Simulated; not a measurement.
# Two runs on HfOs

System: HfOs (2 atoms in the cell).
Method of run A: DFT, PBEsol, PAW with the program's default frozen-core files, scalar-relativistic; levels and slopes on a fine mesh, independent-particle optical spectra, no spin polarisation.

The structure derives from an entry of the Crystallography Open Database. Text and figures count atoms from 1; the logs count them from 0 in places.

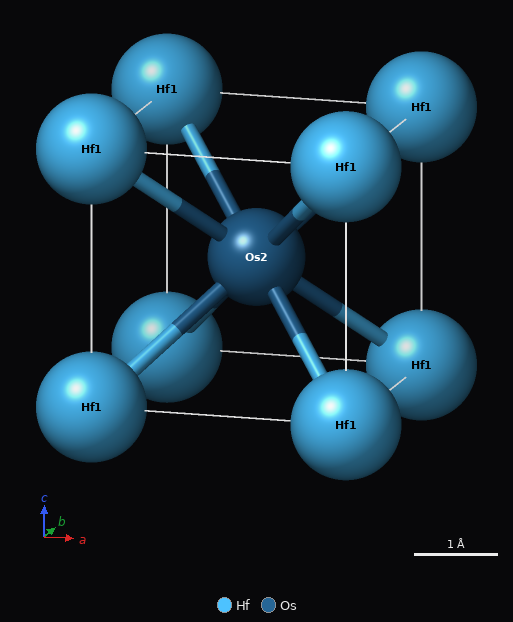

Fig. 1: The input geometry (ball-and-stick view of the cell of the calculation, seen slightly off an axis; atoms are numbered from 1 in the order of the input). Near neighbours in the crystal (not all of them lie inside the picture): Hf has 8 Os at 2.79 Å; Os has 8 Hf at 2.79 Å.

### Input file, run A
```yaml
crystal:
  lattice:
    - [3.22350604823, 0.0, 0.0]
    - [0.0, 3.22350604823, 0.0]
    - [0.0, 0.0, 3.22350604823]
  atoms:
    - { symbol: Hf, position: [0.0, 0.0, 0.0] }
    - { symbol: Os, position: [0.5, 0.5, 0.5] }
kpoints:
  mp_grid: { grid: [12, 12, 12] }
scf:
  occupations: { method: fermi_dirac, width: 0.08 }
hamiltonian:
  xc: pbesol
  pseudopotentials: { kind: paw }
output:
  forces: true
  stress: true
  eigenvalues: true
  eigenstates:
    nscf_kmesh: { grid: [16, 16, 16] }
    de_dk: true
    e_range: [-14, 14]
  optics:
    e_range: [0, 20]
    de: 0.2
    sigma: 0.15
    bands: { spectra_wanted_up_to: 20 }
    nscf_kmesh: { grid: [16, 16, 16] }
    drude_damping: 0.05
checkpoint:
  write: ck
  write_wavefunctions: false
```

Command:
```bash
dft run input.yaml --threads 1 --pin off --max-ram 3072MiB --backend cpu --events-out ev --progress --plain --runs-dir out
```

Hardware: 1 thread of Intel Xeon (Granite Rapids), 64 GiB of memory available, shared host.

### Output, shortened to warnings, some set-up lines, iterations and results (run A)
```
Basis set: ecut = 420 eV, 691 PW (Γ), exchange–correlation on 48×48×48 points (8 copies of the dense FFT grid, shifted against one another)
Symmetry: 48 space group operations
k-points: 84 of 1728
Initial density: superposition of atomic densities (neutral atoms: chi_scale 0, normalization atom), corrected by the library's trained network
[...]
SCF iter   1: F=—  HF=-26850.393996 eV  |F-HF|=—  |Δ(HF+E_count)|=         —  Δρ=8.77e-3  dr2=5.22e-2  ethr=1.77e-3  ⟨swp⟩=4.8  Hψ=7813  notcnv=0
SCF iter   2: F=—  HF=-26850.388403 eV  |F-HF|=—  |Δ(HF+E_count)|=   5.59e-3  Δρ=4.73e-3  dr2=1.59e-2  ethr=1.24e-4  ⟨swp⟩=1.0  Hψ=2856  notcnv=0
SCF iter   3: F=—  HF=-26850.385842 eV  |F-HF|=—  |Δ(HF+E_count)|=   2.56e-3  Δρ=6.24e-4  dr2=1.60e-4  ethr=3.78e-5  ⟨swp⟩=2.0  Hψ=2439  notcnv=0  defer=2
SCF iter   4: F=—  HF=-26850.385814 eV  |F-HF|=—  |Δ(HF+E_count)|=   2.81e-5  Δρ=1.92e-4  dr2=6.50e-6  ethr=3.81e-7  ⟨swp⟩=2.0  Hψ=3876  notcnv=0  defer=2
SCF iter   5: F=—  HF=-26850.385793 eV  |F-HF|=—  |Δ(HF+E_count)|=   2.09e-5  Δρ=4.35e-5  dr2=8.72e-7  ethr=1.55e-8  ⟨swp⟩=3.0  Hψ=4208  notcnv=0  defer=2
SCF iter   6: F=—  HF=-26850.385792 eV  |F-HF|=—  |Δ(HF+E_count)|=   8.68e-7  Δρ=2.14e-5  dr2=1.96e-7  ethr=2.08e-9  ⟨swp⟩=2.9  Hψ=4069  notcnv=0  defer=2
SCF iter   7: F=—  HF=-26850.385792 eV  |F-HF|=—  |Δ(HF+E_count)|=   3.90e-7  Δρ=5.66e-6  dr2=1.27e-8  ethr=4.68e-10  ⟨swp⟩=2.7  Hψ=3773  notcnv=0  defer=2
SCF iter   8: F=—  HF=-26850.385792 eV  |F-HF|=—  |Δ(HF+E_count)|=   1.12e-8  Δρ=8.09e-7  dr2=2.60e-10  ethr=3.03e-11  ⟨swp⟩=2.1  Hψ=3690  notcnv=0  defer=2
SCF iter   9: F=-26850.385792 eV  HF=-26850.385792 eV  |F-HF|=3.64e-12  |Δ(HF+E_count)|=  2.18e-10  Δρ=9.10e-8  dr2=2.34e-12  ethr=1.00e-12  ⟨swp⟩=4.9  Hψ=11938  notcnv=0
SCF 1 converged in 9 iterations: F = -26850.385792 eV  dr2 = 2.34e-12
NSCF: frozen V_eff on 165 k-points
Optics k sum: 0 of 165 k-points
Optics k sum: 9 of 165 k-points
Optics k sum: 17 of 165 k-points
Optics k sum: 25 of 165 k-points
Optics k sum: 33 of 165 k-points
Optics k sum: 42 of 165 k-points
Optics k sum: 50 of 165 k-points
Optics k sum: 58 of 165 k-points
Optics k sum: 66 of 165 k-points
Optics k sum: 75 of 165 k-points
Optics k sum: 83 of 165 k-points
Optics k sum: 91 of 165 k-points
Optics k sum: 99 of 165 k-points
Optics k sum: 108 of 165 k-points
Optics k sum: 116 of 165 k-points
Optics k sum: 124 of 165 k-points
Optics k sum: 132 of 165 k-points
Optics k sum: 141 of 165 k-points
Optics k sum: 149 of 165 k-points
Optics k sum: 157 of 165 k-points
Optics k sum: 165 of 165 k-points
Optics k sum: 0 of 165 k-points
Optics k sum: 9 of 165 k-points
Optics k sum: 17 of 165 k-points
Optics k sum: 25 of 165 k-points
Optics k sum: 33 of 165 k-points
Optics k sum: 42 of 165 k-points
Optics k sum: 50 of 165 k-points
Optics k sum: 58 of 165 k-points
Optics k sum: 66 of 165 k-points
Optics k sum: 75 of 165 k-points
Optics k sum: 83 of 165 k-points
Optics k sum: 91 of 165 k-points
Optics k sum: 99 of 165 k-points
Optics k sum: 108 of 165 k-points
Optics k sum: 116 of 165 k-points
Optics k sum: 124 of 165 k-points
Optics k sum: 132 of 165 k-points
Optics k sum: 141 of 165 k-points
Optics k sum: 149 of 165 k-points
Optics k sum: 157 of 165 k-points
Optics k sum: 165 of 165 k-points
Optics k sum: 0 of 165 k-points
Optics k sum: 9 of 165 k-points
Optics k sum: 17 of 165 k-points
Optics k sum: 25 of 165 k-points
Optics k sum: 33 of 165 k-points
Optics k sum: 42 of 165 k-points
Optics k sum: 50 of 165 k-points
Optics k sum: 58 of 165 k-points
Optics k sum: 66 of 165 k-points
Optics k sum: 75 of 165 k-points
Optics k sum: 83 of 165 k-points
Optics k sum: 91 of 165 k-points
Optics k sum: 99 of 165 k-points
Optics k sum: 108 of 165 k-points
Optics k sum: 116 of 165 k-points
Optics k sum: 124 of 165 k-points
Optics k sum: 132 of 165 k-points
Optics k sum: 141 of 165 k-points
Optics k sum: 149 of 165 k-points
Optics k sum: 157 of 165 k-points
Optics k sum: 165 of 165 k-points
NSCF: frozen V_eff on 165 k-points
[...]
```

The input of run B differs as follows (lines with − go, lines with + come):
```diff
+  initial_density: { chi_scale: 0.3 }
+  dispersion: d3bjatm
```

How does run B compare with run A?

The total energies belong to different models, so their difference says nothing on which is more stable or more accurate. The pressure goes from 0.01 to −4.84 GPa. The dispersion correction adds attraction between all atoms, which pulls the cell inwards and lowers the pressure.

### Output, shortened to warnings, some set-up lines, iterations and results (run B)
```
Basis set: ecut = 420 eV, 691 PW (Γ), exchange–correlation on 48×48×48 points (8 copies of the dense FFT grid, shifted against one another)
Symmetry: 48 space group operations
k-points: 84 of 1728
Initial density: superposition of atomic densities (chi_scale 0.3, normalization cell, long waves kept (reshape's long-wave potential 0.00 eV rms))
[...]
SCF iter   1: F=—  HF=-26881.919774 eV  |F-HF|=—  |Δ(HF+E_count)|=         —  Δρ=5.00e-1  dr2=1.80e2  ethr=3.10e-3  ⟨swp⟩=4.3  Hψ=7691  notcnv=0
SCF iter   2: F=—  HF=-26852.527727 eV  |F-HF|=—  |Δ(HF+E_count)|=    2.94e1  Δρ=4.36e-2  dr2=2.59e-1  ethr=3.10e-3  ⟨swp⟩=3.9  Hψ=6650  notcnv=0  defer=10
SCF iter   3: F=—  HF=-26851.427016 eV  |F-HF|=—  |Δ(HF+E_count)|=    1.10e0  Δρ=4.42e-2  dr2=4.34e-1  ethr=6.18e-4  ⟨swp⟩=4.4  Hψ=6504  notcnv=0  defer=10
SCF iter   4: F=—  HF=-26851.355290 eV  |F-HF|=—  |Δ(HF+E_count)|=   7.17e-2  Δρ=1.99e-2  dr2=5.00e-2  ethr=6.18e-4  ⟨swp⟩=2.7  Hψ=4484  notcnv=0  defer=8
SCF iter   5: F=—  HF=-26851.511338 eV  |F-HF|=—  |Δ(HF+E_count)|=   1.56e-1  Δρ=6.90e-3  dr2=1.13e-2  ethr=1.19e-4  ⟨swp⟩=2.2  Hψ=4702  notcnv=0  defer=5
SCF iter   6: F=—  HF=-26851.509646 eV  |F-HF|=—  |Δ(HF+E_count)|=   1.69e-3  Δρ=1.15e-3  dr2=4.84e-4  ethr=2.69e-5  ⟨swp⟩=2.1  Hψ=3378  notcnv=0  defer=5
SCF iter   7: F=—  HF=-26851.508178 eV  |F-HF|=—  |Δ(HF+E_count)|=   1.47e-3  Δρ=4.45e-4  dr2=4.70e-5  ethr=1.15e-6  ⟨swp⟩=3.0  Hψ=4062  notcnv=0  defer=5
SCF iter   8: F=—  HF=-26851.508156 eV  |F-HF|=—  |Δ(HF+E_count)|=   2.20e-5  Δρ=1.91e-4  dr2=1.35e-5  ethr=1.12e-7  ⟨swp⟩=2.0  Hψ=2329  notcnv=0  defer=5
SCF iter   9: F=—  HF=-26851.508155 eV  |F-HF|=—  |Δ(HF+E_count)|=   1.05e-6  Δρ=4.20e-5  dr2=6.79e-7  ethr=3.20e-8  ⟨swp⟩=2.0  Hψ=3524  notcnv=0  defer=5
SCF iter  10: F=—  HF=-26851.508155 eV  |F-HF|=—  |Δ(HF+E_count)|=   3.95e-7  Δρ=2.73e-6  dr2=2.75e-9  ethr=1.62e-9  ⟨swp⟩=2.1  Hψ=3887  notcnv=0  defer=5
SCF iter  11: F=—  HF=-26851.508155 eV  |F-HF|=—  |Δ(HF+E_count)|=  8.37e-10  Δρ=3.33e-7  dr2=2.43e-11  ethr=6.55e-12  ⟨swp⟩=2.0  Hψ=3340  notcnv=0  defer=5
SCF iter  12: F=-26851.508155 eV  HF=-26851.508155 eV  |F-HF|=1.46e-11  |Δ(HF+E_count)|=  7.28e-12  Δρ=8.50e-8  dr2=1.15e-12  ethr=1.00e-12  ⟨swp⟩=5.9  Hψ=9905  notcnv=0
SCF 1 converged in 12 iterations: F = -26851.508155 eV  dr2 = 1.15e-12
NSCF: frozen V_eff on 165 k-points
Optics k sum: 0 of 165 k-points
Optics k sum: 9 of 165 k-points
Optics k sum: 17 of 165 k-points
Optics k sum: 25 of 165 k-points
Optics k sum: 33 of 165 k-points
Optics k sum: 42 of 165 k-points
Optics k sum: 50 of 165 k-points
Optics k sum: 58 of 165 k-points
Optics k sum: 66 of 165 k-points
Optics k sum: 75 of 165 k-points
Optics k sum: 83 of 165 k-points
Optics k sum: 91 of 165 k-points
Optics k sum: 99 of 165 k-points
Optics k sum: 108 of 165 k-points
Optics k sum: 116 of 165 k-points
Optics k sum: 124 of 165 k-points
Optics k sum: 132 of 165 k-points
Optics k sum: 141 of 165 k-points
Optics k sum: 149 of 165 k-points
Optics k sum: 157 of 165 k-points
Optics k sum: 165 of 165 k-points
Optics k sum: 0 of 165 k-points
Optics k sum: 9 of 165 k-points
Optics k sum: 17 of 165 k-points
Optics k sum: 25 of 165 k-points
Optics k sum: 33 of 165 k-points
Optics k sum: 42 of 165 k-points
Optics k sum: 50 of 165 k-points
Optics k sum: 58 of 165 k-points
Optics k sum: 66 of 165 k-points
Optics k sum: 75 of 165 k-points
Optics k sum: 83 of 165 k-points
Optics k sum: 91 of 165 k-points
Optics k sum: 99 of 165 k-points
Optics k sum: 108 of 165 k-points
Optics k sum: 116 of 165 k-points
Optics k sum: 124 of 165 k-points
Optics k sum: 132 of 165 k-points
Optics k sum: 141 of 165 k-points
Optics k sum: 149 of 165 k-points
Optics k sum: 157 of 165 k-points
Optics k sum: 165 of 165 k-points
Optics k sum: 0 of 165 k-points
Optics k sum: 9 of 165 k-points
Optics k sum: 17 of 165 k-points
Optics k sum: 25 of 165 k-points
Optics k sum: 33 of 165 k-points
Optics k sum: 42 of 165 k-points
Optics k sum: 50 of 165 k-points
Optics k sum: 58 of 165 k-points
Optics k sum: 66 of 165 k-points
Optics k sum: 75 of 165 k-points
Optics k sum: 83 of 165 k-points
Optics k sum: 91 of 165 k-points
Optics k sum: 99 of 165 k-points
Optics k sum: 108 of 165 k-points
Optics k sum: 116 of 165 k-points
Optics k sum: 124 of 165 k-points
Optics k sum: 132 of 165 k-points
Optics k sum: 141 of 165 k-points
Optics k sum: 149 of 165 k-points
Optics k sum: 157 of 165 k-points
Optics k sum: 165 of 165 k-points
NSCF: frozen V_eff on 165 k-points
[...]
```

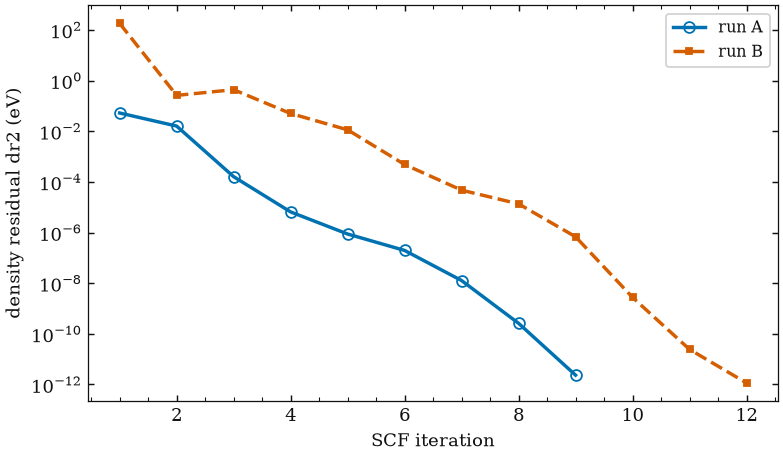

Fig. 2: Convergence of the two runs: density residual dr2 against the SCF iteration. Run A takes 9 iterations in all, and run B takes 12.

### The two runs side by side

```csv
quantity,run A,run B
outcome,converged,converged
free energy per atom (eV),−13425.1929,−13425.7541
"energy per atom, smearing taken to zero (eV)",−13425.1917,−13425.7529
pressure (GPa),0.01,−4.84
largest force (eV/Å),0.000,0.000
irreducible k-points,84,84
plane waves at Γ,691,691
wall time (shared host),79 s,94 s
```

For both runs: Warnings: the optical spectrum is taken on partly filled bands. Spin–orbit coupling is left out, which matters for Hf and Os.
